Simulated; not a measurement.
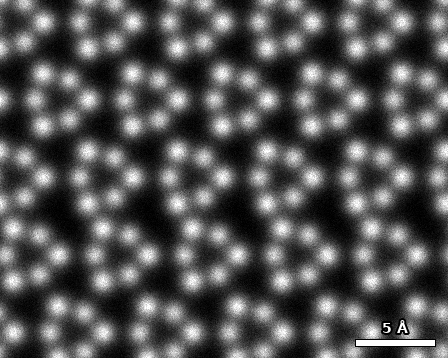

Integrated-DPC-like image of NiSe (R3m, No. 160) along [001]. Simulated as the projected potential of neutral atoms (B = 0.8 Å²) blurred by a 0.90 Å probe, the thin-sample limit of integrated differential phase contrast. Shot noise was added.

One planar defect was built into the perfect crystal by geometry alone, without relaxation. Host structure: coordinates from a relaxation with DFT PBE, scalar-relativistic, plane waves, PAW.

**Find the planar defect and say what kind it is.**

A planar fault (a stacking fault or antiphase boundary) runs horizontally about 14 Å below the top edge. The part above it is shifted along the boundary by 1/3 of the 5.78 Å repeat of the rows (1.9 Å to the right, the same as 3.9 Å to the left); both parts keep the same orientation.

The PBE cell relaxation behind this (6 atoms in its input) took 5.3 min of wall time on 4 threads of AMD EPYC (Zen 3), with a peak memory of 1.1 GiB. The host was shared, and the program was a development build.
